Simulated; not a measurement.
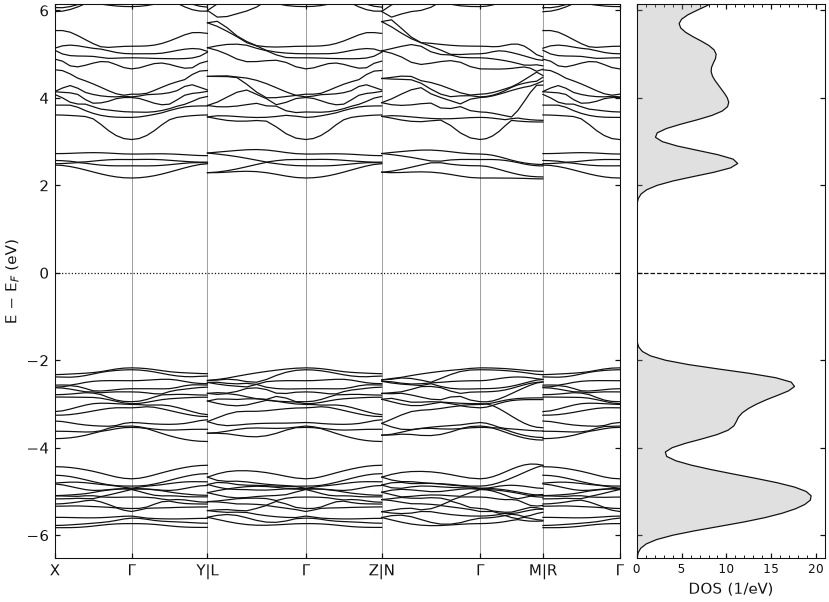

Band structure and density of states. Energies are counted from the Fermi level. The DOS curve is built from the levels of the k mesh with Gaussians 0.55 eV wide, which also blur the band edges; ripples of that width can come from the mesh.

The material is BaWO₄, space group C2/c, 12 atoms in the primitive cell; a = 7.55 Å, b = 7.55 Å, c = 5.71 Å, α = 112.19°, β = 112.19°, γ = 114.92°.

PBEsol, built-in PAW, no spin polarisation, no spin-orbit coupling, 5×5×7 k mesh, 420 eV cutoff, Fermi-Dirac smearing of 0.05 eV.

> Is there a gap? Give its size, its kind and where the band edges lie.

An insulator. The gap along this path is 4.32 eV, from the valence-band top at Γ to the conduction-band bottom at M; the smallest direct gap, at Γ, is only slightly larger at 4.34 eV. At Γ the lowest conduction band lies only 0.02 eV higher.

> How much do the top valence band and the lowest conduction band disperse along the path?

The top valence band spans 0.3 eV and the lowest conduction band 0.3 eV.

> How many bands meet at the valence-band top?

The top valence level at Γ is a single band, not degenerate (spin aside). The next level lies only 0.04 eV lower.

> What are the direct gaps at X and Γ?

The direct gaps are 4.79 eV at X and 4.34 eV at Γ.

Spin-orbit coupling is left out, which matters for W. The PAW data sets were made with another functional. LDA, GGA and most meta-GGA functionals understate gaps. The cell is at −8 GPa in this functional. The cell is a database's computed one. In reduced coordinates of the cell that was run, X is (0, −0.5, 0.5), Y is (0, 0.5, 0), L is (0, 0, 0.5), Z is (−0.5, 0, 0), N is (−0.5, −0.5, 0.5), M is (−0.5, 0.5, 0) and R is (−0.5, 0, 0.5).

The PBEsol band structure behind this (12 atoms in its input) needed 66 s of wall time on 4 threads of Intel Xeon at 2.5 GHz (Skylake/Cascade Lake), with a peak memory of 1.1 GiB. Launch command: `dft run input.yaml --threads 4 --pin off --max-ram 11264MiB --backend cpu --events-out ev --progress --plain --runs-dir out`. The host was shared, and the program was a development build.
